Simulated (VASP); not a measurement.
## Energy of LaO along an even scaling of the cell

System: LaO (Fm-3m, 2 atoms in the cell).
Method: Kohn-Sham DFT of a periodic cell, PBE, VASP PAW PBE potentials, recommended, no spin polarisation (VASP 6.6.1).

The 7 runs differ only in the geometry, by an even scaling of the cell at fixed fractional positions. The structure derives from a Materials Project entry.

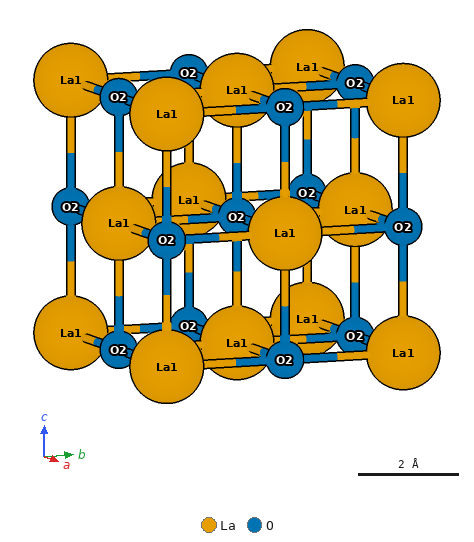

Figure 1. The structure of run 4 (ball-and-stick view of the cell 4 times as large as that of the calculation, set on its symmetry axes, seen slightly off an axis; atoms are numbered from 1 in the order of the input).

## INCAR of run 4
```
PREC = Accurate
ENCUT = 520
EDIFF = 1E-7
ISMEAR = -1
SIGMA = 0.05
LREAL = False
LASPH = True
NELM = 60
ALGO = Normal
ISIF = 2
LWAVE = False
LCHARG = False
GGA = PE
NBANDS = 16
```

## KPOINTS of run 4
```
regular mesh
0
Gamma
  9 9 9
```

## POSCAR of run 4
```
LaO
1.0
    0.0000000000      2.5710585200      2.5710585200
    2.5710585200      0.0000000000      2.5710585200
    2.5710585200      2.5710585200      0.0000000000
La O
1 1
Direct
    0.0000000000      0.0000000000      0.0000000000
    0.5000000000      0.5000000000      0.5000000000
```

Command:
```bash
cat potpaw_PBE.64/La/POTCAR potpaw_PBE.64/O/POTCAR > POTCAR
mpirun -np 1 vasp_std > vasp.out
```

Run 3 has the same physical settings and fractional positions; its lattice vectors (Å) are:
```
   0.000000    2.553803    2.553803
   2.553803    0.000000    2.553803
   2.553803    2.553803    0.000000
```

## Results, with one run withheld

```csv
run,volume per atom (Å³),"free energy per atom, from the lowest run given (meV)",pressure (GPa)
1,15.976,36.84,10.55
2,16.316,17.93,7.10
3,16.656,?,?
4,16.996,0.18,1.23
5,17.335,0.00,−1.25
6,17.675,4.81,−3.48
7,18.015,14.11,−5.47
```

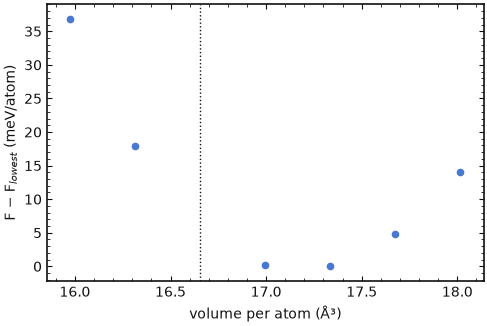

Figure 2. Free energy per atom of the runs given; the dotted line marks run 3.

What should run 3 give?

A cubic polynomial in V^(−2/3) (the Birch–Murnaghan form), fitted to the 6 runs given, misses them by at most 0.01 meV per atom. With x = V^(−2/3) − 0.15109 Å⁻², it reads F = −0.054516 + 1173.1 x + 6.7222e+05 x² + 1.0439e+06 x³ (meV per atom). At run 3 it gives 5.95 meV per atom, and the run itself gives 5.94. The slope of the fit gives a pressure −dF/dV of 4.13 GPa there, and the run prints 4.01 GPa. The two needn't agree exactly: the fit is approximate, and the printed stress carries an error of its own. The fit has its minimum at 17.176 Å³ per atom, where V d²F/dV² gives 125 GPa: the bulk modulus at this level, since symmetry fixes the shape and the positions.

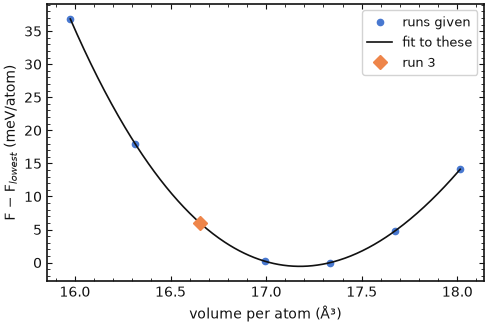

Figure 3. The fit and the withheld run.

## OSZICAR and lines of OUTCAR (run 3)
```
N       E                     dE             d eps       ncg     rms          rms(c)
DAV:   1     0.138676618842E+03    0.13868E+03   -0.64847E+03  1232   0.163E+03
DAV:   2     0.395696349217E+00   -0.13828E+03   -0.11693E+03  1424   0.242E+02
DAV:   3    -0.161023049165E+02   -0.16498E+02   -0.15175E+02  1560   0.104E+02
DAV:   4    -0.170023461742E+02   -0.90004E+00   -0.83759E+00  1880   0.197E+01
DAV:   5    -0.170449419848E+02   -0.42596E-01   -0.42593E-01  1488   0.329E+00    0.786E+00
DAV:   6    -0.156650062644E+02    0.13799E+01   -0.11599E+01  1944   0.201E+01    0.437E+00
DAV:   7    -0.155543512770E+02    0.11065E+00   -0.10278E+00  1928   0.877E+00    0.198E+00
DAV:   8    -0.155518628807E+02    0.24884E-02   -0.14696E-01  1872   0.337E+00    0.516E-01
DAV:   9    -0.155485195617E+02    0.33433E-02   -0.23702E-02  1968   0.124E+00    0.147E-01
DAV:  10    -0.155485327379E+02   -0.13176E-04   -0.21541E-03  1720   0.396E-01    0.421E-02
DAV:  11    -0.155484972209E+02    0.35517E-04   -0.26429E-04  1856   0.158E-01    0.135E-02
DAV:  12    -0.155484989358E+02   -0.17148E-05   -0.19805E-05  1832   0.364E-02    0.328E-03
DAV:  13    -0.155484990714E+02   -0.13566E-06   -0.10306E-06  1824   0.100E-02    0.208E-03
DAV:  14    -0.155484990124E+02    0.59010E-07   -0.15558E-07   992   0.338E-03
   1 F= -.15548499E+02 E0= -.15544758E+02  d E =-.748151E-02
[... from OUTCAR:]
  free energy    TOTEN  =       -15.54849901 eV
  energy without entropy =      -15.54101750  energy(sigma->0) =      -15.54475826
 E-fermi :  10.9938     XC(G=0): -11.1742     alpha+bet :-19.2995
  free  energy   TOTEN  =       -15.5484990124 eV
  energy  without entropy=      -15.5410174996  energy(sigma->0) =      -15.54475826
```

Notes: The cell holds an odd number of electrons but the run has no spin polarisation.

Wall times with 2 atoms in the input: PBE equation of state (6 runs), 36 to 47 s each; PBE single point, 53 s. They ran on one MPI rank of Intel Xeon Platinum 8375C (Ice Lake). Each time covers all that its run computed. The hosts were shared with other jobs, which can slow a run.
